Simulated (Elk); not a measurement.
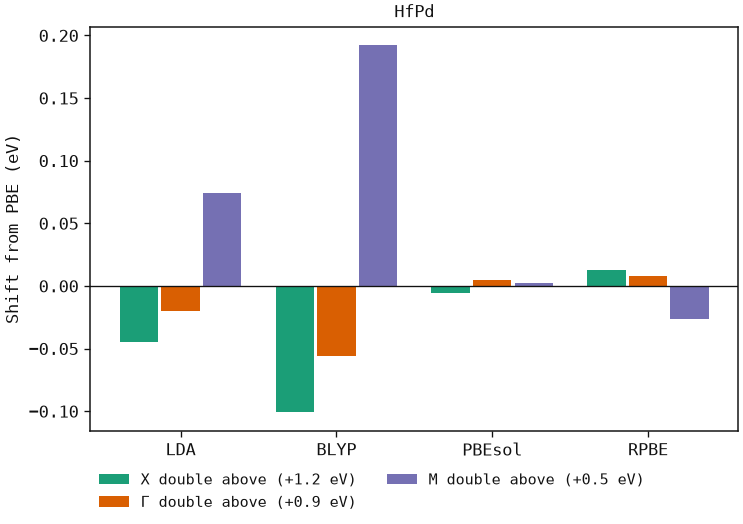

Levels near the Fermi level of CsCl-type HfPd, space group Pm-3m (No. 221), 2 atoms in the cell (cubic a = 3.306 Å), a metal, by five methods on one cell, as shifts from PBE. Each level is counted from the Fermi level of its run and named by k point, degeneracy (spin aside) and side; the legend gives its PBE energy.

**Which method departs most from PBE, and how?**

BLYP: it moves X double above by −0.10 eV, Γ double above by −0.06 eV and M double above by +0.19 eV. At these levels the other methods stay within 0.07 eV of PBE.

```
method  X double above (eV)  Γ double above (eV)  M double above (eV)
   LDA                 1.13                 0.83                 0.62
  BLYP                 1.07                 0.80                 0.74
   PBE                 1.18                 0.85                 0.55
PBEsol                 1.17                 0.86                 0.55
  RPBE                 1.19                 0.86                 0.52
```

Settings. LDA: all-electron APW+lo, 8×8×8 k mesh, Fermi-Dirac smearing of 0.05 eV (Elk 11.2.3 (patched build)). BLYP: all-electron APW+lo, 8×8×8 k mesh, Fermi-Dirac smearing of 0.05 eV (Elk 11.2.3 (patched build)). PBE: all-electron APW+lo, 8×8×8 k mesh, Fermi-Dirac smearing of 0.05 eV (Elk 11.2.3 (patched build)). PBEsol: all-electron APW+lo, 8×8×8 k mesh, Fermi-Dirac smearing of 0.05 eV (Elk 11.2.3 (patched build)). RPBE: all-electron APW+lo, 8×8×8 k mesh, Fermi-Dirac smearing of 0.05 eV (Elk 11.2.3 (patched build)). No run carries moments or holds spin-orbit coupling.

Spin-orbit coupling is left out, which matters for Hf. The cell comes from a database of computed structures, and whether it is the stable form of this composition wasn't checked. The Fermi levels are those of this mesh and smearing.

Wall-clock times with 2 atoms in the input: PBE band structure, 7.2 s; RPBE band structure, 16 s; LDA band structure, 26 s; BLYP band structure, 39 s; PBEsol band structure, 55 s. They ran on 4 threads of various Intel Xeon processors. Launch command: `OMP_NUM_THREADS=4 elk`. The times give a sense of scale, and aren't a controlled comparison. The hosts were shared with other jobs, which can slow a run.
